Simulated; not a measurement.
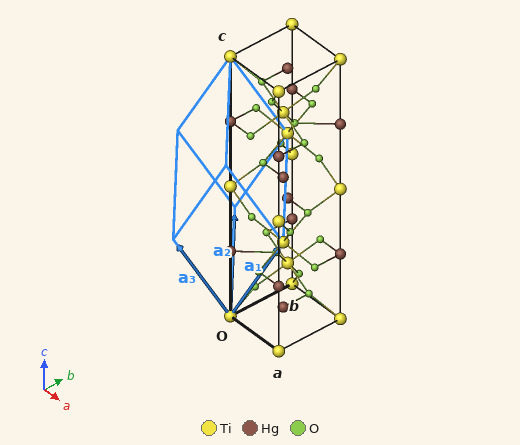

Crystal: TiHgO3, the end point of a relaxation at fixed volume with DFT r2SCAN, scalar-relativistic, plane waves, PAW. The conventional cell (thin) and a primitive cell (coloured, vectors a₁, a₂, a₃). The drawing is computed from the coordinates (standard cell, symmetry found to 0.002 Å).

a = 5.341 Å, b = 5.341 Å, c = 13.449 Å, α = 90.00°, β = 90.00°, γ = 120.00°.

Question: What is the centring, and how are the primitive vectors built?

Answer: R, rhombohedral (trigonal, hexagonal axes), with lattice points at (0, 0, 0), (2/3, 1/3, 1/3), (1/3, 2/3, 2/3). a₁ = 2/3 a + 1/3 b + 1/3 c; a₂ = −1/3 a + 1/3 b + 1/3 c; a₃ = −1/3 a − 2/3 b + 1/3 c.

Question: Give the primitive cell's size and content.

Answer: Edges 5.441, 5.441, 5.441 Å; angles 58.79°, 58.79°, 58.79°; volume 110.77 Å³, 1/3 of the conventional cell; 10 of its 30 atoms.

Run time: the r2SCAN fixed-volume relaxation behind this (10 atoms in its input) took 20 s on 2 threads (processor not recorded). Launch command: `dft run input.yaml --threads 2 --pin off --max-ram 5120MiB --backend cpu --events-out ev --progress --plain --runs-dir out`. The program was a development build.
